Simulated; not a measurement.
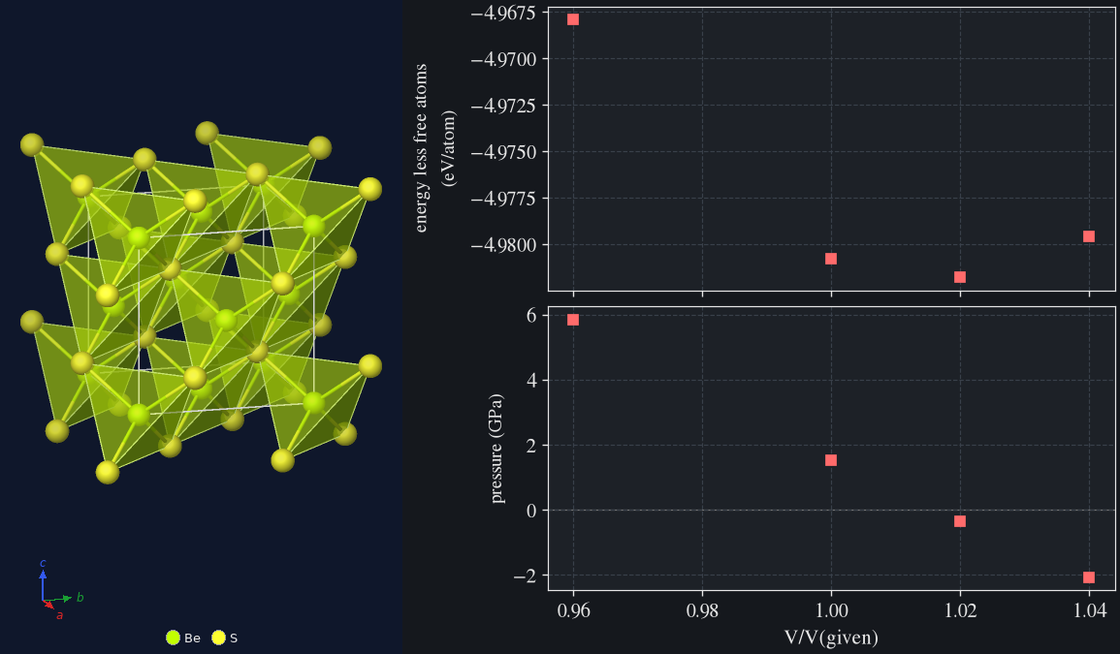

The figure shows the energy less free atoms and pressure against V/V(given) for BeS, space group F-43m (No. 216). The conventional cell is drawn beside the plot.

Cell as given: a = 3.429 Å, b = 3.429 Å, c = 3.429 Å, α = 60.00°, β = 60.00°, γ = 60.00°; 2 atoms.

How it was computed, with an electronic-structure code: periodic Kohn-Sham DFT of a crystal at fixed atoms, scaled to the stated factor times the given cell; pressure positive in compression, energy less spherical unpolarised free atoms. Level: PBE.

- method: all-electron LAPW
- relativity: scalar
- k mesh: 9×9×9
- occupations: Fermi–Dirac
- smearing width: 0.02 eV
- basis error target: 0.25 (meV/atom)
- nucleus: Gaussian

V(given) is 14.26 Å³/atom.

The point at V/V(given) 0.98 is left out of the plot. What does the calculation give there?

```json
{"V/V(given)": "0.98", "energy less free atoms (eV/atom)": "-4.9762", "pressure (GPa)": "3.585"}
```

Timing: 5 timed runs behind this (inputs of 2 atoms) took 3.1 to 6 s of wall time each (median 3.2 s), on one thread of Intel Xeon 6975P-C (Granite Rapids). The hosts were shared, and the program was a development build.
